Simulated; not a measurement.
**Al₂O₃: density, localisation and related maps**

Input

```
crystal:
  lattice:
    - [2.8623092274, 0.0, 0.0]
    - [-1.4311546137, 2.4788325044, 0.0]
    - [0.0, 0.0, 9.319616091]
  atoms:
    - { symbol: Al, position: [0.0, 0.0, 0.148764454] }
    - { symbol: Al, position: [0.0, 0.0, 0.851235546] }
    - { symbol: O, position: [0.3333333333, 0.6666666667, 0.2215798693] }
    - { symbol: O, position: [0.5985902639, 0.1971805278, 0.0] }
    - { symbol: O, position: [0.3333333333, 0.6666666667, 0.7784201307] }
basis:
  ecutwfc: 420
kpoints:
  mp_grid: { grid: [12, 12, 4] }
hamiltonian:
  xc: pbesol
scf:
  occupations: { method: gaussian, width: 0.05 }
output:
  forces: true
  stress: true
  eigenvalues: true
  write_density: true
  write_potential: true
  elf: true
  volumetric_format: npy
```

Command:

```sh
dft run input.yaml --threads 1 --pin off --max-ram 2560MiB --backend cpu --events-out ev --progress --plain --runs-dir out
```

Below, planes, directions and counts refer to the conventional cell (a = 9.32 Å, b = 2.86 Å, c = 4.96 Å, α = 90.00°, β = 90.00°, γ = 90.00°).

Space group Amm2; a structure from a database of computed crystals, not necessarily the ambient phase; changed on purpose from its base cell (atom 4 (O) moved -0.338 A along Cartesian [0 1 0]); not relaxed (largest force 1.3 eV/Å).

These are results of DFT PBEsol, scalar-relativistic, plane waves, PAW, not measurements.

The density is the valence pseudo-density of a PAW calculation; it isn't the true density close to the nuclei.

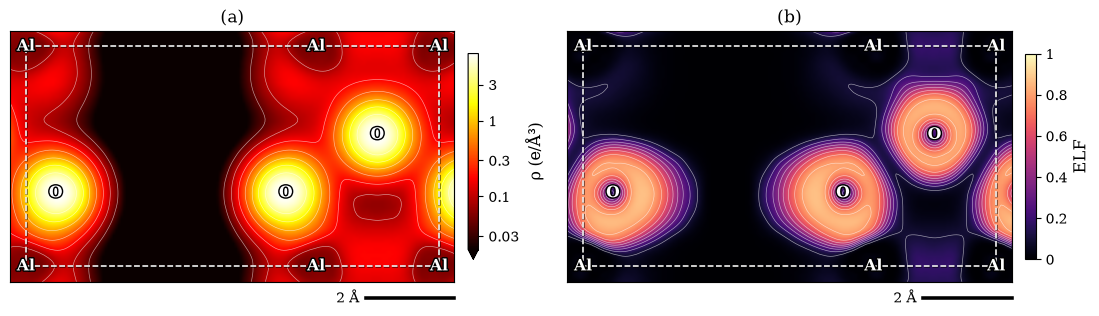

Figure 1. (a) valence charge density (pseudo); (b) ELF on the (010) plane of the conventional cell.

> Read the bonding off the picture.

The section cuts through Al and O sites.
Al–O (1.79 Å): ρ is about 0.76 e/Å³ halfway; the ELF peaks at about 0.85 in the valence shell of O, 0.7 Å from its nucleus, and is about 0.80 at the midpoint.
The density dies away to nearly zero in the voids.
The ELF also peaks beside O, away from the bonds: lone-pair regions.

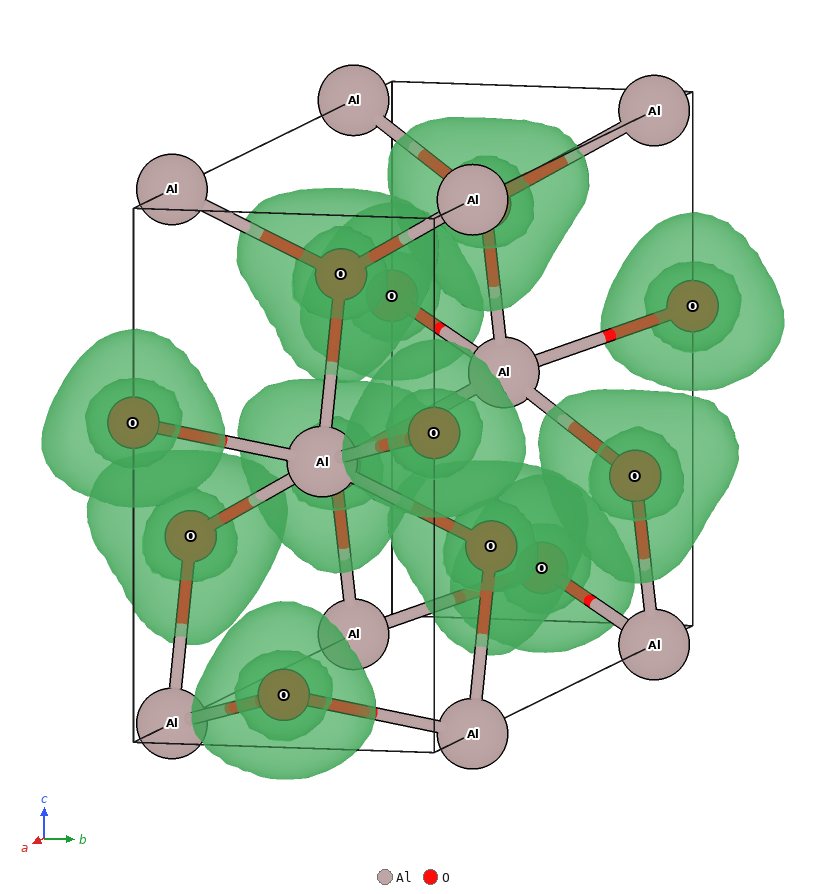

Figure 2. Isosurface of the electron localisation function at 0.75 (green), seen slightly off an axis. Only the valence region is drawn (cores and ρ < 0.01 e/Å³ removed). Sticks mark near contacts.

> Describe the localisation domains.

The ELF exceeds this value in four regions on O in which the atom's valence shell and bonds are merged and two regions wrapped around O (the valence shell of each), counted in one cell of 10 atoms. Regions shared between cells count once.


 Al–O (2.05 Å): the ELF peaks at about 0.85 in the valence shell of O, 0.6 Å from its nucleus, and is about 0.65 at the midpoint.

> Does the calculation make it a metal, or give it a gap?

It is gapped, with a Kohn–Sham gap of 4.8 eV on the k-point mesh, an upper bound to the gap of this method.

The PBEsol single point behind this (5 atoms in its input) took 20 s on one thread of Intel Xeon Platinum 8259CL (Skylake/Cascade Lake), with a peak memory of 0.48 GiB. The host was shared, so the time is rough. The program was a development build.
